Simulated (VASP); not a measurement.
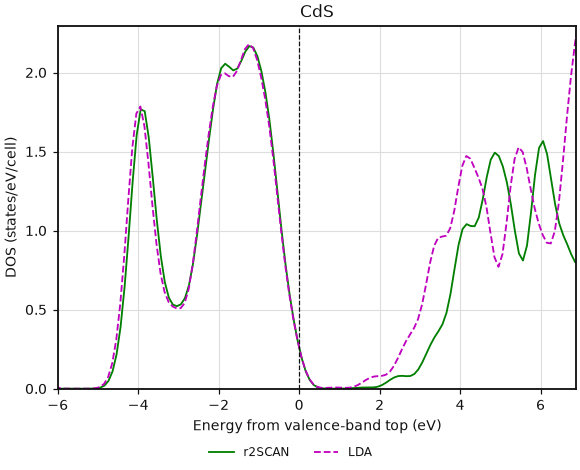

Total densities of states of zincblende CdS, space group F-43m, 2 atoms in the primitive cell (cubic a = 5.835 Å), by two methods on the same cell. The DOS curves are built from the levels of the k mesh with Gaussians 0.55 eV wide, which also blur the band edges; ripples of that width can come from the mesh. Each is counted from its own valence-band top.

How do the methods compare?

r2SCAN gives a gap of 1.59 eV and LDA gives a gap of 0.89 eV.

Settings. r2SCAN: VASP PAW PBE potentials, release 64 (Cd, S), no spin polarisation, no spin-orbit coupling, 8×8×8 k mesh, 520 eV cutoff, Gaussian smearing of 0.03 eV (VASP). LDA: VASP PAW LDA potentials, release 64 (Cd, S), no spin polarisation, no spin-orbit coupling, 8×8×8 k mesh, 520 eV cutoff, Gaussian smearing of 0.03 eV (VASP 6.6.1).

Gaps are the smallest over all k points computed. LDA, GGA and most meta-GGA functionals understate gaps. The usual form of CdS is wurtzite, though both occur. The cell was relaxed beforehand with PBEsol. r2SCAN: the PAW data sets were made with another functional.

Wall time of the runs with 2 atoms in the input: LDA band structure, 19 s; r2SCAN band structure, 73 s. They ran on one MPI rank of Intel Xeon 6975P-C (Granite Rapids). Launch command: `mpirun -np 1 vasp_std > vasp.out`. The times give a sense of scale, and aren't a controlled comparison. The hosts were shared with other jobs.
